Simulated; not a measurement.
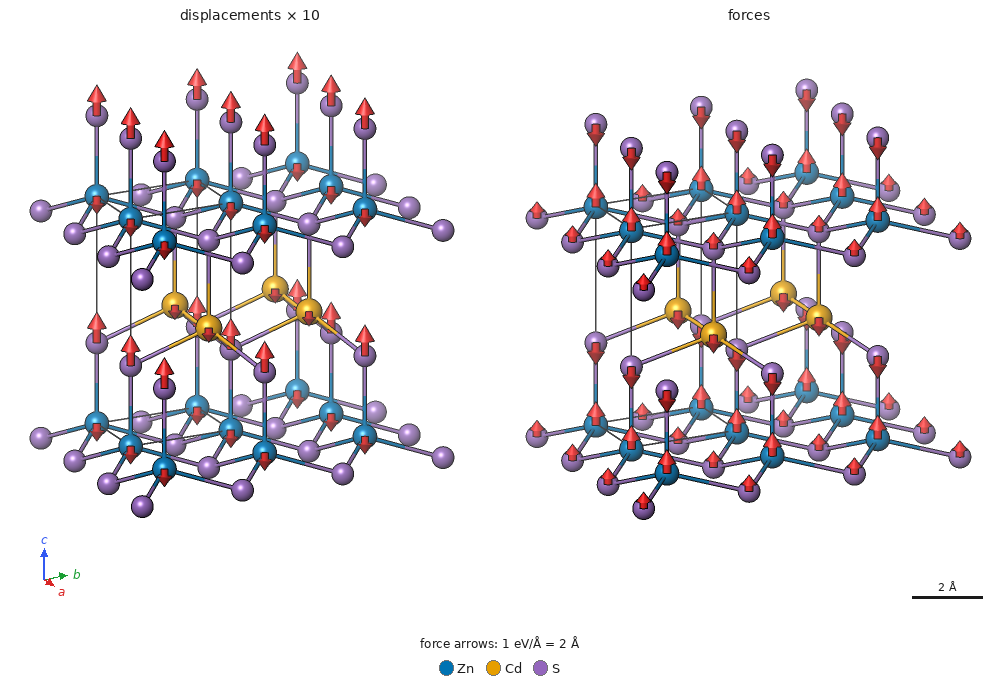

Left: a symmetric starting cell of ZnCdS2, with red arrows for the displacements applied to it (without the part that the change of the cell carries along). Right: the displaced structure with the computed forces. Besides, the cell is strained by −3.8 % along c and +5.2 % across it (volume +6.4 %). Style: ball-and-stick. Shown: the cell of the calculation, repeated 2 × 2 × 1 with one cell outlined, slightly off an axis.

These are results of DFT LDA, scalar-relativistic, plane waves, PAW, not measurements. (plane-wave cutoff 420 eV; k-point mesh 9 × 9 × 4; occupations gaussian; smearing width 0.02 eV; no spin polarisation)

Q: Describe the distortion and the response.

A: Atoms are displaced by up to 0.09 Å (root mean square over those that move 0.07 Å) relative to the cell: Cd 0.04 Å along −c, Zn 0.05 Å along −c. No relaxation follows. The starting cell wasn't computed here and needn't be at equilibrium, so pressure and forces aren't due to the change alone. Near-neighbour distances before and after: S–Zn 2.423 → 2.515 Å, S–Zn 2.353 → 2.409 Å, Cd–S 2.562 → 2.512 Å, Cd–S 2.523 → 2.572 Å. The space group stays P3m1 (No. 156). The pressure is −7.7 GPa (not all of it need come from the change, since the unchanged cell can be under pressure at this level too). The principal stresses (compression positive) are −4.5 GPa along c and −9.4 GPa across it. The largest force is 0.36 eV/Å, on the Zn atom, along +c. The forces point partly back along the displacements (cosine −0.52).

Timing: the LDA single point behind this (4 atoms in its input) needed 26 s on one thread (processor not recorded). Command: `dft run input.yaml --threads 1 --pin off --max-ram 1331MiB --backend cpu --events-out ev --progress --plain --runs-dir out`. The program was a development build.
